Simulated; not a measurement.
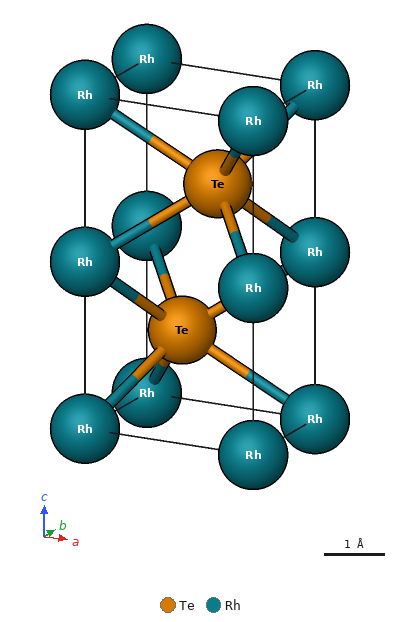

Fig. 1: The structure as given in the input (ball-and-stick view of the cell of the calculation, seen slightly off an axis). An atom can appear more than once, as a periodic image.

**Geometry relaxation, with input and output: RhTe**

System: RhTe (P6₃/mmc, 4 atoms in the cell).
Method: DFT r2SCAN, scalar-relativistic, plane waves, PAW, no spin polarisation.

The structure derives from an entry of the Crystallography Open Database. It belongs to a series of runs on one base structure; here: volume × 0.97, shape and atoms relaxed.

Output
```
Engine: dft, aarch64-unknown-linux-gnu
Pseudopotentials: kind: paw
Pseudopotential: Te, paw, valence charge 16, recommended cutoff 500 eV (meta_gga), Te.paw
Pseudopotential: Rh, paw, valence charge 17, recommended cutoff 500 eV (meta_gga), Rh.paw
Functional definition: r2SCAN
  parameter k0 = 0.174
  parameter k1 = 0.065
  parameter a1 = 4.9479
  exchange = r2scan_x(k0 = k0, k1 = k1, a1 = a1)
  correlation = r2scan_c
Crystal: 4 atoms, lattice volume = 77.517 Å³
Basis set: ecut = 500 eV, 1995 PW (Γ), exchange–correlation on 120×120×180 points (64 copies of the dense FFT grid, shifted against one another)
Bands: 40, of which v1, the nominal top of the filled ones, is band 33 counted from 1 (32 counted from 0)
Symmetry: 24 space group operations
Space group: P63/mmc (ITA 194), of the structure as read, at distance tolerance 4.3e-5 Å
k-points: 95 of 1152
Non-local potential: Te, projectors of the file, l = 0: 2, l = 1: 2, l = 2: 2, l = 3: 2
Non-local potential: Rh, projectors of the file, l = 0: 3, l = 1: 2, l = 2: 2, l = 3: 1
PAW form: soft (Blöchl's): semilocal exchange-correlation on the pseudo side does not see the compensation charge
PAW frozen core: Te, regenerated for the run's functional (the file was generated under x = pbe(κ = 0.804, μ = 0.2195149727645171), c = pbe(β = 0.06672455060314922))
PAW frozen core: Rh, regenerated for the run's functional (the file was generated under x = pbe(κ = 0.804, μ = 0.2195149727645171), c = pbe(β = 0.06672455060314922))
PAW one-centre angular grid: Te, 590 points (default); XC on 160 Gauss nodes
PAW one-centre angular grid: Rh, 590 points (default); XC on 160 Gauss nodes
Initial density: superposition of atomic densities (neutral atoms: chi_scale 0, normalization atom), corrected by the library's trained network
Initial wavefunctions: pseudopotential atomic-orbital guess
Functional: x = r2scan, c = r2scan; τ floored in thin density (d = 2e-4 eV/Å³)
SCF iter   1: F=—  HF=-26821.472377 eV  |F-HF|=—  |Δ(HF+E_count)|=         —  Δρ=7.91e-3  dr2=3.07e-2  dr2_τ=4.50e-2  ethr=1.77e-3  ⟨swp⟩=6.5  Hψ=15079  notcnv=0  defer=8
preconditioner: auto → Kerker (q_TF=auto, 2.656 Å⁻¹)  [metal: Δε(μ)=0.026 eV  Ē_g=8.886 eV  σ=0.100 eV  W_gap=0.15  n_scr=22 (ndim 8)  ℏωp=23.1 eV  f_vac=0.010  D(μ)=2.58/eV (n_scr^D=22)]
SCF iter   2: F=—  HF=-26821.530880 eV  |F-HF|=—  |Δ(HF+E_count)|=   5.85e-2  Δρ=5.26e-3  dr2=7.40e-3  dr2_τ=9.64e-4  ethr=4.65e-5  ⟨swp⟩=2.0  Hψ=6424  notcnv=0  defer=192
SCF iter   3: F=—  HF=-26821.533033 eV  |F-HF|=—  |Δ(HF+E_count)|=   2.15e-3  Δρ=1.24e-3  dr2=1.17e-3  dr2_τ=8.17e-5  ethr=1.12e-5  ⟨swp⟩=2.3  Hψ=5109  notcnv=0  defer=192
SCF iter   4: F=—  HF=-26821.533104 eV  |F-HF|=—  |Δ(HF+E_count)|=   7.13e-5  Δρ=3.98e-4  dr2=1.75e-4  dr2_τ=3.10e-6  ethr=1.78e-6  ⟨swp⟩=2.4  Hψ=4772  notcnv=0  defer=192
SCF iter   5: F=—  HF=-26821.533114 eV  |F-HF|=—  |Δ(HF+E_count)|=   1.02e-5  Δρ=1.45e-4  dr2=3.06e-5  dr2_τ=7.48e-7  ethr=2.65e-7  ⟨swp⟩=2.0  Hψ=4461  notcnv=0  defer=192
SCF iter   6: F=—  HF=-26821.533109 eV  |F-HF|=—  |Δ(HF+E_count)|=   4.75e-6  Δρ=4.62e-5  dr2=1.24e-6  dr2_τ=1.59e-7  ethr=4.64e-8  ⟨swp⟩=2.0  Hψ=5032  notcnv=0  defer=192
SCF iter   7: F=—  HF=-26821.533109 eV  |F-HF|=—  |Δ(HF+E_count)|=   2.41e-7  Δρ=1.64e-5  dr2=1.58e-7  dr2_τ=7.76e-9  ethr=1.87e-9  ⟨swp⟩=2.2  Hψ=5398  notcnv=0  defer=192
SCF iter   8: F=-26821.533110 eV  HF=-26821.533110 eV  |F-HF|=4.38e-9  |Δ(HF+E_count)|=   1.46e-7  Δρ=4.77e-6  dr2=2.03e-8  dr2_τ=1.23e-9  ethr=1.52e-10  ⟨swp⟩=14.2  Hψ=26590  notcnv=0
SCF 1 converged in 8 iterations: F = -26821.533110 eV  dr2 = 2.03e-8
  greatest PAW one-centre occupation: 1.001 electrons in one spin orbital (limit 2), on the Rh atom at site 3 (counted from 0), in its partial waves of l = 1
relax step   1: F+E_penalty+E_count = -26821.53310963 eV  Δ(F+E_penalty+E_count) = +0.000e0 eV  max|allowed force component| = 2.776e-17 eV/Å  Δτ_max = 0.0000 Å  P = +4.412 GPa  Ω = 77.517 Å³  fix = [volume]  reactions: volume +4.412 GPa  (8 SCF iters, dr2 threshold 1.00e-7 eV, accepted)
Initial density: handed on by an earlier stage of this run
Initial wavefunctions: pseudopotential atomic-orbital guess (no wavefunctions were taken with the density)
iter 1 solved again at ethr=4.76e-8 eV; its pass at ethr=3.10e-3 eV (dr2=3.14e-5 eV) is discarded
SCF iter   1: F=—  HF=-26821.533109 eV  |F-HF|=—  |Δ(HF+E_count)|=         —  Δρ=4.80e-6  dr2=1.99e-8  dr2_τ=1.35e-9  ethr=4.76e-8  ⟨swp⟩=4.3  Hψ=26578  notcnv=0
preconditioner: auto → LDOS  [metal: Δε(μ)=0.016 eV  Ē_g=8.858 eV  σ=0.100 eV  W_gap=0.09  n_scr=22 (ndim 8)  ℏωp=23.1 eV  f_vac=0.012  D(μ)=2.68/eV (n_scr^D=22)  β→1.0]
SCF iter   2: F=—  HF=-26821.533110 eV  |F-HF|=—  |Δ(HF+E_count)|=   2.74e-7  Δρ=1.21e-6  dr2=8.41e-10  dr2_τ=2.15e-10  ethr=3.02e-11  ⟨swp⟩=2.8  Hψ=7236  notcnv=0
SCF iter   3: F=—  HF=-26821.533110 eV  |F-HF|=—  |Δ(HF+E_count)|=  4.80e-10  Δρ=4.76e-7  dr2=1.76e-10  dr2_τ=1.20e-11  ethr=1.00e-12  ⟨swp⟩=9.2  Hψ=23018  notcnv=0
SCF iter   4: F=-26821.533110 eV  HF=-26821.533110 eV  |F-HF|=1.82e-11  |Δ(HF+E_count)|=  3.64e-11  Δρ=9.73e-8  dr2=5.70e-12  dr2_τ=9.20e-13  ethr=1.00e-12  ⟨swp⟩=6.6  Hψ=16629  notcnv=0
SCF 2 converged in 4 iterations: F = -26821.533110 eV  dr2 = 5.70e-12
relax step   2: F+E_penalty+E_count = -26821.53310964 eV  Δ(F+E_penalty+E_count) = -1.103e-8 eV  max|allowed force component| = 2.082e-17 eV/Å  Δτ_max = 0.0000 Å  P = +4.412 GPa  Ω = 77.517 Å³  fix = [volume]  reactions: volume +4.412 GPa  stress off target by 5.08e-2 GPa on what of the cell is left free  SCF on the basis re-selected at this cell (its energy is not comparable with the rows above)  (4 SCF iters)
```

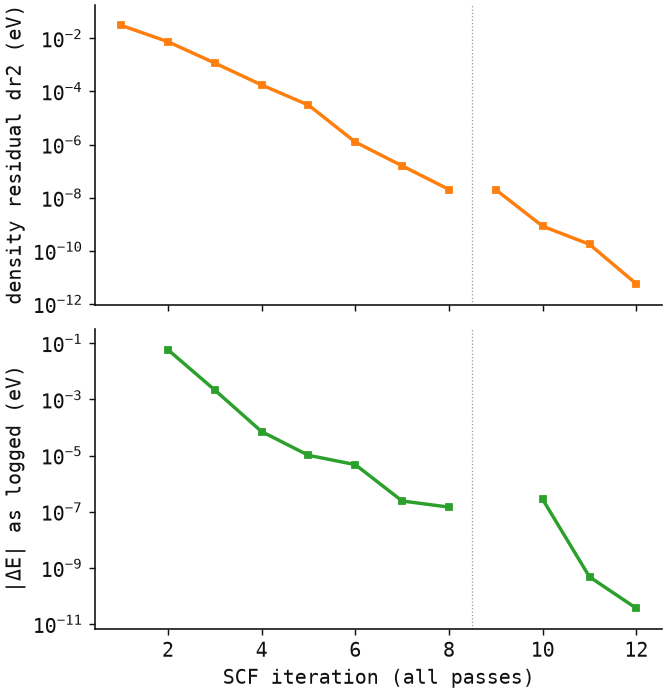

Fig. 2: Convergence of the self-consistent field: density residual dr2 and size of the energy change against the SCF iteration. The dotted lines part the SCF passes of the relaxation: geometry steps, rejected trials and re-solves on a re-selected basis. The passes take 8 and 4 iterations.

```
basis re-selected at this cell: Δ(F+E_penalty+E_count) = -1.103e-8 eV, ΔP = +0.000 GPa vs the last step (what re-selecting the basis moved, of the pressure what is left beyond the Pulay correction that the steps carried, after the strain that the cell walked since its last selection, with what the two solves' SCF thresholds leave and, on support functions, any second-order correction that the steps lacked; it is no measure of the basis error at this ecutwfc). This SCF's stress stands 5.08e-2 GPa from its target on what of the cell is left free (relax.cell.stress_tol is 1.00e-1 GPa) and its largest allowed force component is 2.08e-17 eV/Å (relax.f_tol is 1.00e-2 eV/Å): within both
SCF converged after 4 iterations
Free energy (F): -26821.533110 eV
Harris-Foulkes:  -26821.533110 eV  (|F-HF|=1.82e-11)
Internal energy: -26821.519724 eV  (E = F + TS)
E sigma→0 (E₀):  -26821.526417 eV
Entropy (-TS):   -0.013386 eV (-3.346 meV/atom)
Fermi energy:    16.840414 eV
--- Per-component energies (eV) ---
  E_band       = -706.461755
  E_kinetic    = 1519.656938
  E_local      = -5777.634596  (includes V_loc(G=0)·N_el)
  E_nonlocal   = 97.280426
  E_hartree    = 2797.882003
  E_xc         = -666.486289
  E_vxc        = -855.605334  (∫ρ·V_xc dr)
  E_paw        = -16587.906340  (= ΣΔE_a)
  E_vpaw       = -1342.291001  (= ΣTr[D̂ρ^β])
  E_aug_tail   = 0.001092  (compensation charges beyond the density's cutoff)
  E_vtau       = 56.366562  (kinetic-family band-sum trace: ∫τ·v_τ [+ j·A + Jᵃ·Aᵃ] dr)
  E_ewald      = -8204.142749
  E_core_change = -0.170208  (= ΣΔE_core)
  E_smearing   = -0.013386  (= −TS)
  E_closure    = -0.000000  (closes the sum)
  Σ components = -26821.533110   (vs F -26821.533110, Δ=0.00e0)
--- Forces (eV/Å), atoms counted from 1 ---
  atom   1  Te    -0.00000000    -0.00000000     0.00000000
  atom   2  Te     0.00000000     0.00000000     0.00000000
  atom   3  Rh     0.00000000    -0.00000000    -0.00000000
  atom   4  Rh     0.00000000     0.00000000     0.00000000
  max |Σ_I F_I| component: 1.16e-18 eV/Å
--- Stress (GPa, compression-positive) ---
        4.386430       0.000000       0.000000
        0.000000       4.386430       0.000000
        0.000000       0.000000       4.462663
  P = ⅓ Tr σ = 4.4118 GPa (44.118 kbar)
--- Band table (eV; the first three rows and the last of 95) ---
  k-point 0: bands = ["-63.8546", "-63.8320", "-31.1783", "-31.0036", "-31.0036", "-30.9757", "-30.9757", "-30.9156", "-22.0413", "-22.0413", "-22.0307", "-22.0307", "-22.0267", "-22.0251", "-22.0241", "-22.0241", "-22.0212", "-22.0212", "2.0737", "4.8671", "9.3103", "10.9484", "10.9484", "12.3790", "13.3417", "13.3417", "13.9473", "13.9473", "15.3302", "15.3302", "15.6779", "15.6779", "17.1601", "17.6570", "19.7082", "20.0117", "20.0117", "22.1820", "22.6210", "22.6210"]
  k-point 1: bands = ["-63.8537", "-63.8329", "-31.1685", "-31.0025", "-31.0025", "-30.9768", "-30.9768", "-30.9257", "-22.0405", "-22.0405", "-22.0305", "-22.0305", "-22.0267", "-22.0252", "-22.0243", "-22.0243", "-22.0219", "-22.0219", "2.1424", "4.6689", "9.5948", "11.0150", "11.0150", "12.4424", "13.3922", "13.3922", "13.6796", "13.6796", "15.0388", "15.0388", "16.2035", "16.2035", "16.8235", "17.3313", "19.9230", "19.9230", "19.9891", "22.4979", "22.7104", "22.7104"]
  k-point 2: bands = ["-63.8513", "-63.8353", "-31.1403", "-30.9995", "-30.9995", "-30.9798", "-30.9798", "-30.9546", "-22.0384", "-22.0384", "-22.0299", "-22.0299", "-22.0265", "-22.0254", "-22.0250", "-22.0250", "-22.0240", "-22.0240", "2.3459", "4.1979", "10.3121", "11.2133", "11.2133", "12.5799", "13.1153", "13.1153", "13.5398", "13.5398", "14.7249", "14.7249", "16.0872", "16.6459", "16.9953", "16.9953", "19.6523", "19.6523", "20.5960", "22.9610", "22.9610", "23.1056"]
  k-point 94: bands = ["-63.8430", "-63.8430", "-31.0477", "-31.0477", "-30.9955", "-30.9955", "-30.9933", "-30.9933", "-22.0341", "-22.0341", "-22.0324", "-22.0324", "-22.0261", "-22.0261", "-22.0244", "-22.0244", "-22.0198", "-22.0198", "4.2143", "4.2143", "10.3215", "10.3215", "11.1588", "11.1588", "12.1639", "12.1639", "14.2269", "14.2269", "14.2611", "14.2611", "15.4119", "15.4119", "15.5435", "15.5435", "19.8938", "19.8938", "22.8026", "22.8026", "23.5450", "23.5450"]
--- Relaxed structure (1 steps of the walk, 1 accepted, 1 SCFs on fresh bases) ---
  F+E_penalty+E_count = -26821.53310964 eV   max|allowed force component| = 2.082e-17 eV/Å   (the final SCF, on the basis selected at the relaxed cell)
  cell:  # Å, volume = 77.5171 Å³
    - [3.979705201300656, 2.88674508673715e-11, 0.0]
    - [-1.9898526006753283, 3.446525803884998, 0.0]
    - [0.0, 0.0, 5.6515146907]
  atoms:
    - { symbol: Te, position: [0.33333333333333337, 0.6666666666666667, 0.24999999999999997] }
    - { symbol: Te, position: [0.6666666666666669, 0.33333333333333326, 0.7499999999999999] }
    - { symbol: Rh, position: [0.0, 0.0, 0.0] }
    - { symbol: Rh, position: [0.0, 0.0, 0.49999999999999994] }
```

Trajectory as extended XYZ (Å, eV, eV/Å), 2 frames, from step=1 to step=2
```
4
Lattice="3.9797 0.0000 0.0000 -1.9899 3.4465 0.0000 0.0000 0.0000 5.6515" Properties=species:S:1:pos:R:3:forces:R:3 step=1 energy=-26821.53311 pressure_GPa=4.41
Te    0.0000    2.2977    1.4129    0.0000   0.0000   0.0000
Te    1.9899    1.1488    4.2386    0.0000   0.0000   0.0000
Rh    0.0000    0.0000    0.0000    0.0000   0.0000   0.0000
Rh    0.0000    0.0000    2.8258    0.0000   0.0000   0.0000
4
Lattice="3.9797 0.0000 0.0000 -1.9899 3.4465 0.0000 0.0000 0.0000 5.6515" Properties=species:S:1:pos:R:3:forces:R:3 step=2 energy=-26821.53311 pressure_GPa=4.41
Te    0.0000    2.2977    1.4129    0.0000   0.0000   0.0000
Te    1.9899    1.1488    4.2386    0.0000   0.0000   0.0000
Rh    0.0000    0.0000    0.0000    0.0000   0.0000   0.0000
Rh    0.0000    0.0000    2.8258    0.0000   0.0000   0.0000
```

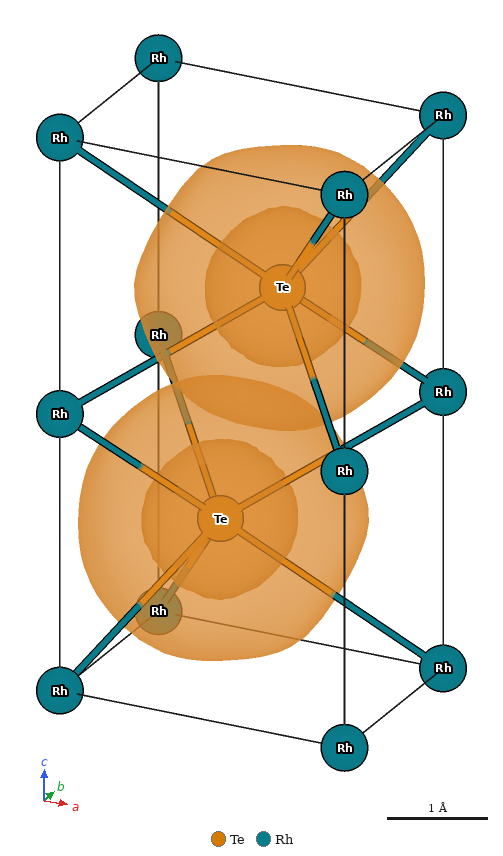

Fig. 3: Isosurface of the electron localisation function at 0.4 (orange), seen slightly off an axis. Core shells and regions of very low density are left out. Sticks mark near contacts. The outline is the cell set on symmetry axes. Along the contacts the grid gives the following. Te–Rh (2.70 Å): the ELF is about 0.45 at the midpoint. The fields are those of the smooth PAW valence density.

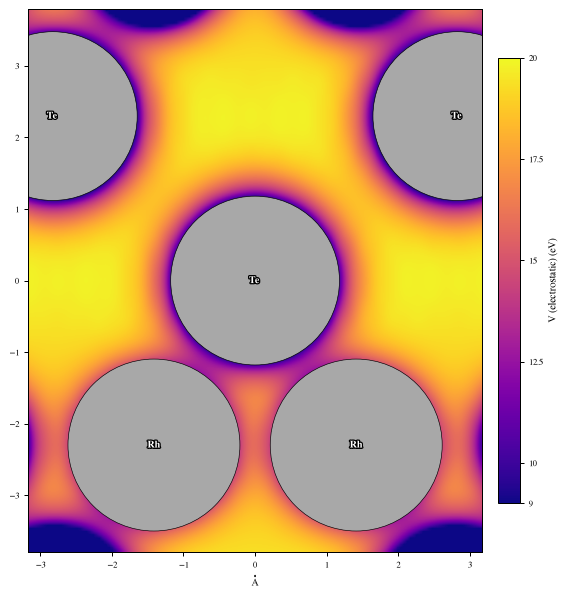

Fig. 4: Electrostatic potential (local pseudopotential plus Hartree) felt by an electron on the (110) plane of the conventional cell. Grey discs, where drawn, cover atomic cores. Atoms in the plane: Te and Rh. Outside the cores the potential energy rises away from the atoms and is highest about 2.3 Å from the nearest atoms; outside the discs it spans about 10 eV, and its zero is arbitrary.

This output came from the following input.

Input
```yaml
crystal:
  lattice:
    - [3.9797052013, 0.0, 0.0]
    - [-1.9898526007, 3.4465258039, 0.0]
    - [0.0, 0.0, 5.6515146907]
  atoms:
    - { symbol: Te, position: [0.3333333333, 0.6666666667, 0.25] }
    - { symbol: Te, position: [0.6666666667, 0.3333333333, 0.75] }
    - { symbol: Rh, position: [0.0, 0.0, 0.0] }
    - { symbol: Rh, position: [0.0, 0.0, 0.5] }
basis:
  ecutwfc: 500
kpoints:
  mp_grid: { grid: [12, 12, 8] }
hamiltonian:
  xc: r2scan
scf:
  occupations: { method: gaussian, width: 0.1 }
output:
  forces: true
  stress: true
  eigenvalues: true
  write_density: true
  write_potential: true
  elf: true
  volumetric_format: npy
relax:
  adjacent_minimum: "off"
  f_tol: 0.01
  max_steps: 30
  cell: { stress_tol: 0.1, fix: [volume] }
```

Launch command:
```bash
dft run input.yaml --threads 1 --pin off --max-ram 2560MiB --backend cpu --events-out ev --progress --plain --runs-dir out
```

Key numbers

```tsv
quantity	value
outcome	converged
space group (tolerance 0.01 Å)	P6₃/mmc (194)
electrons treated	66
free energy	−26821.5331 eV
Fermi energy	16.840 eV
gap on the k-point mesh	none (metallic)
pressure	4.41 GPa
final volume	77.52 Å³
largest force (length of the vector) at the end	under 0.001 eV/Å
final cell	a = 3.980 Å, b = 3.980 Å, c = 5.652 Å, α = 90.00°, β = 90.00°, γ = 120.00°
hardware	1 thread of Arm Neoverse V1, 24 GiB of memory available, shared host
wall time	1.8 min
peak memory	0.72 GiB
```
